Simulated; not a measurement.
# BeB$_{15}$N$_{16}$ (cell charge +1, with a compensating background) (cell with a defect): what the fields show

```xyz
32
Lattice="-5.0122 2.8938 3.2949 0.0000 -5.7876 3.2949 5.0122 2.8938 3.2949" Properties=species:S:1:pos:R:3 pbc="T T T"
Be    3.7591   -0.7338    6.5852
B    -2.5065   -1.4285    3.2960
B     1.2529    3.6070    6.5862
B    -3.7344   -0.7475    6.5836
B    -4.9879    2.8691    3.2874
B     0.0002   -1.4288    3.2946
B    -1.2529    0.7170    3.2990
B    -1.2531   -0.7333    6.5849
B    -2.5029    2.8816    3.2957
B    -2.5088    1.4350    6.5823
B     1.2532    0.7131    3.2910
B     1.2282   -0.7472    6.5873
B    -0.0029    2.8817    3.2965
B     0.0025    1.4350    6.5831
B    -1.2531    3.6102    6.5820
B     2.4820    2.8691    3.2896
N    -1.2529    2.1601    3.3029
N    -2.4869   -1.4596    6.5865
N     1.2557   -2.1789    3.2877
N     1.2415    2.1447    3.2923
N     0.0074    0.0076    3.2956
N    -0.0192   -1.4596    6.5883
N    -1.2532    0.7134    6.5748
N     3.7592    2.1570    3.2851
N     2.5063   -0.0105    3.2815
N     2.4222   -1.5053    6.5816
N     1.2502    0.7151    6.5851
N    -3.7474    2.1447    3.2917
N    -0.0002    2.8835    6.5764
N     0.0838   -4.3993    3.2817
N    -1.2532   -2.0840    3.2928
N    -2.5135    0.0078    3.2967
```

All numbers below come from DFT PBE+D3(BJ), scalar-relativistic, plane waves, PAW.

Core electrons are frozen (PAW), and the valence fields are smoothed inside the atomic spheres.

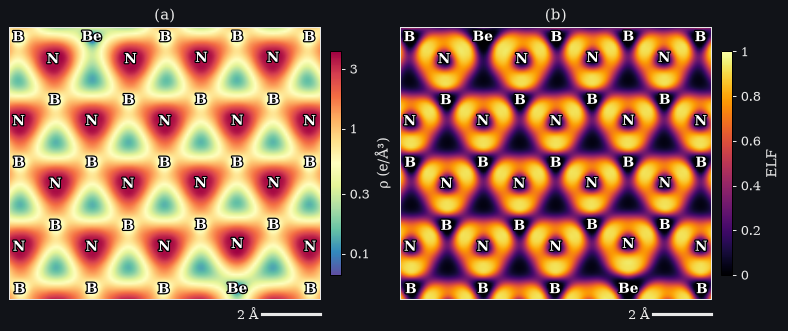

Figure 1. (a) valence electron density; (b) ELF on the (111) plane of the calculation cell.

What does the map show?

- The section cuts through Be, B and N sites.
- B–N (1.41 Å): the density is about 1.9 e/Å³ at the midpoint; the ELF peaks at about 0.90 between the atoms.
- Be–N (1.54 Å): ρ at the midpoint is about 1.3 e/Å³; the ELF peaks at about 0.95 between the atoms.
- B–N (1.46 Å): ρ is about 1.8 e/Å³ halfway; the ELF peaks at about 0.95 between the atoms.
- Between the atoms the lowest density in this plane is 0.13 e/Å³.

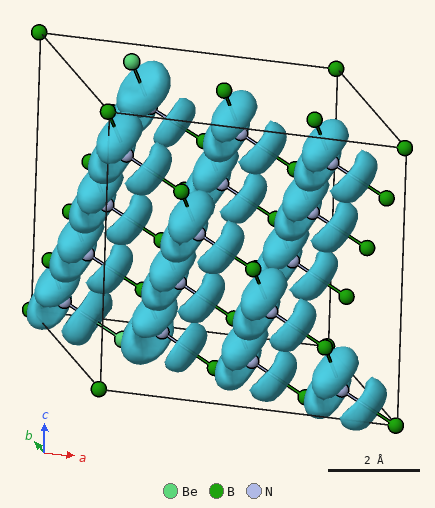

Figure 2. Isosurface of the ELF at 0.8 (cyan), seen slightly off an axis. Only the valence region is drawn (cores and ρ < 0.01 e/Å³ removed). Sticks mark near contacts.

Describe the localisation domains.

The ELF exceeds this value in three regions between bonded Be–N atoms and 45 regions between bonded B–N atoms, counted in one cell of 32 atoms. Regions shared between cells count once.

Does the calculation give a band gap?

It has no gap at the Fermi level at this level of theory.

The PBE+D3(BJ) relaxation behind this (32 atoms in its input) took 6.2 s of wall time on 4 threads of AMD EPYC 9R45 (Zen 5), with a peak memory of 0.87 GiB. Command: `dft run input.yaml --threads 4 --pin off --max-ram 10240MiB --backend cpu --events-out ev --progress --plain --runs-dir out`. The host was shared, and the program was a development build.
